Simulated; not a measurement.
System: Sb, space group P6_3/mmc (No. 194).

Structure:
```cif
data_structure
_symmetry_space_group_name_H-M 'P 1'
_symmetry_Int_Tables_number 1
_cell_length_a 3.3690
_cell_length_b 3.3690
_cell_length_c 5.3300
_cell_angle_alpha 90.000
_cell_angle_beta 90.000
_cell_angle_gamma 120.000
_cell_volume 52.39
loop_
_atom_site_label
_atom_site_type_symbol
_atom_site_fract_x
_atom_site_fract_y
_atom_site_fract_z
_atom_site_occupancy
Sb1 Sb 0.33333 0.66667 0.25000 1
Sb2 Sb 0.66667 0.33333 0.75000 1
```

How it was computed, with an electronic-structure code: periodic Kohn-Sham DFT of a crystal at fixed atoms, scaled to the stated factor times the given cell, energy less spherical unpolarised free atoms. Level: LDA.

- method: all-electron LAPW
- relativity: scalar
- k mesh: 12×12×7
- occupations: Fermi–Dirac
- smearing width: 0.03 eV
- basis error target: 0.5 (meV/atom)
- nucleus: Gaussian

V(given) is 26.20 Å³/atom.

Predict the energy less free atoms against V/V(given). The V/V(given) takes the values 0.94, 0.96, 0.98, 0.99, 1.00, 1.01, 1.02, 1.04, 1.06.

A third-order Birch–Murnaghan fit gives V0 = 25.69 Å³/atom, B0 = 71.8 GPa and B′ = 4.0. The energy less free atoms is −4.5555 eV/atom at V/V(given) 0.94 and −4.5333 eV/atom at 1.06; the lowest computed point is at V/V(given) 0.98 (−4.5662 eV/atom), and no other minimum shows.

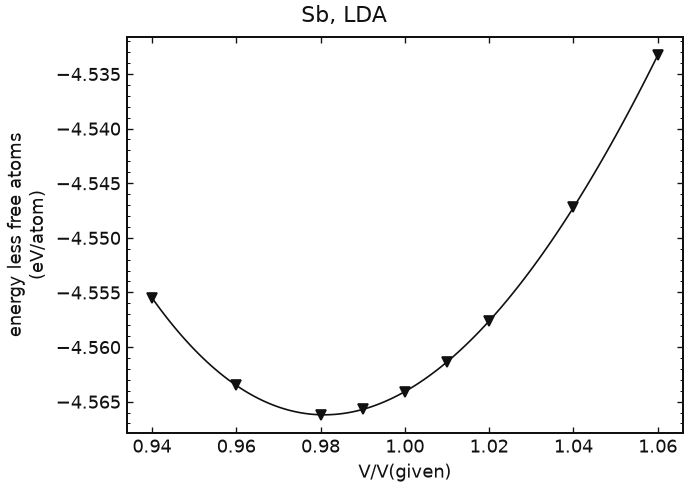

Caveats: no spin-orbit coupling on heavy atoms; the atomic fractions, and in a volume scan the shape, are frozen while scaling, which makes layered, chain and framework solids too stiff.

Timing: 9 timed runs behind this (inputs of 2 atoms) needed 14 to 25 s of wall time each (median 16 s), on one thread of Arm Neoverse V2. Launch command: `dft run input.yaml --threads 1 --pin off --max-ram 3072MiB --backend cpu --events-out ev --progress --plain --runs-dir out`. The hosts were shared, and the program was a development build.
